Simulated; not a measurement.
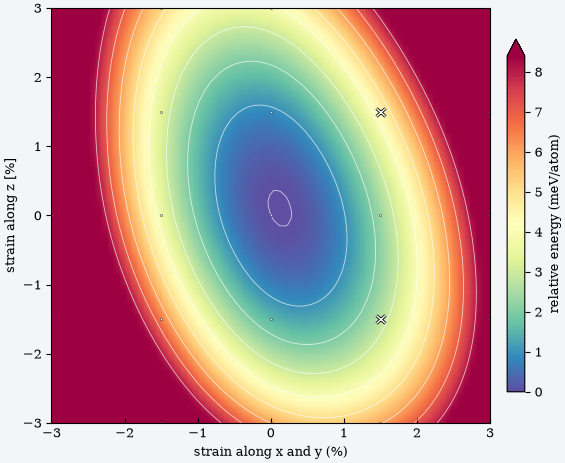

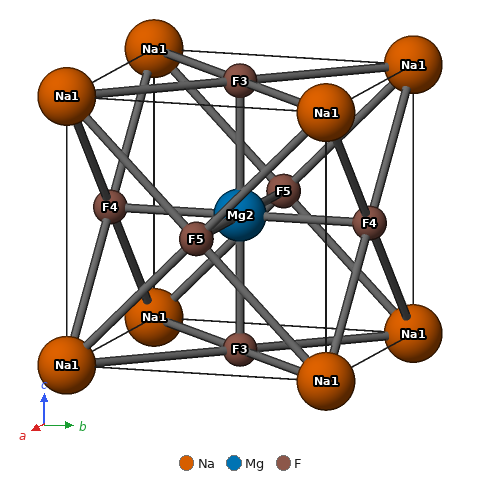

Energy landscape of NaMgF₃ (Pm-3m, No. 221; 5 atoms in the cell). The cell is strained homogeneously, by one strain along x and y and another along z, with fractional coordinates fixed (x, y and z along the cube axes). The first coordinate is: strain along x and y; the second: strain along z. The scan uses a 5 × 5 grid. At 2 points there is no value. All energies are given in meV/atom relative to the lowest grid point. The reference cell is the one listed in the database, not relaxed at this level. All numbers below come from DFT PBE, scalar-relativistic, plane waves, PAW. Settings: cutoff 420 eV, k-mesh 6×6×6, gaussian smearing 0.05 eV, no spin polarisation.

The picture shows a smooth colour map with a few white contour lines, crosses at grid points without a value, dots at the grid points, one colour for all values above the top of the scale. Between grid points the surface is interpolated. The second picture is the structure at the lowest point

> Summarise what can be read from the map.

The lowest grid point is at strain along x and y = 0.0 %, strain along z = 0.0 %. It is the only kind of minimum in the scanned range. The highest grid point, strain along x and y = −3.0 %, strain along z = −3.0 %, lies 25.7 meV/atom above the lowest. Round the minimum the valley is somewhat tilted: raising strain along x and y shifts the best value of strain along z downwards (coupling k₁₂/√(k₁₁k₂₂) about 0.3). The gap on the k-mesh is 5.9 eV at the lowest point and runs from 5.5 to 6.4 eV over the map.

Grid values (meV/atom):

```tsv
strain along z ↓, strain along x and y →	−3.0	−1.5	0.0	1.5	3.0
3.0	13.6	5.2	3.9	8.5	18.3
1.5	13.0	3.4	0.9	–	13.1
0.0	14.5	3.7	0.0	2.4	10.0
−1.5	18.7	6.5	1.6	–	9.2
−3.0	25.7	12.3	6.0	5.9	11.3
```
